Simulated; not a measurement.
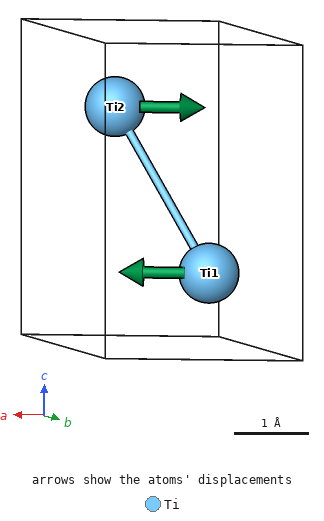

The lowest optical mode of a crystal of Ti relaxed at 35 GPa, space group P6₃/mmc (No. 194), at the zone centre. The green arrows are the displacements of the atoms (eigenvector over the root of the mass), of arbitrary overall length and sign. The picture is a ball-and-stick view of the cell of the calculation, seen from a free direction.

Method: DFT PBEsol, scalar-relativistic, plane waves, PAW.

The input:
```yaml
crystal:
  lattice:
    - [2.6958619967, 0.0, 0.0]
    - [-1.3479309983, 2.3346849743, 0.0]
    - [0.0, 0.0, 4.3246816493]
  atoms:
    - { symbol: Ti, position: [0.3333333333, 0.6666666667, 0.25] }
    - { symbol: Ti, position: [0.6666666667, 0.3333333333, 0.75] }
basis:
  ecutwfc: 420
kpoints:
  mp_grid: { grid: [18, 18, 10] }
hamiltonian:
  xc: pbesol
scf:
  occupations: { method: fermi_dirac, width: 0.15 }
output:
  eigenvalues: true
phonons:
  method: dfpt
  eigenvectors: true
```

Launched with:
```bash
dft run input.yaml --threads 1 --pin off --max-ram 3072MiB --backend cpu --events-out ev --progress --plain --runs-dir out
```

The frequencies depend somewhat on the k-mesh and the smearing.

Is this crystal at a minimum with respect to the drawn distortion?

Answer. Yes: this softest mode has a real frequency, and so have all others here. That speaks for this wave vector alone: the rest of the zone isn't judged here. This is the E₂g mode (doubly degenerate; one member of the set is drawn) at 1.70 THz, the lowest optical level, Raman-active by symmetry. All motion is along a; atoms of one kind move against one another, with no net shift of their sublattice.

Time and hardware: the PBEsol phonon run behind this needed 35 s of wall time on one thread of Intel Xeon 6975P-C (Granite Rapids), with a peak memory of 1.2 GiB. The host was shared with other jobs. The program was a development build.
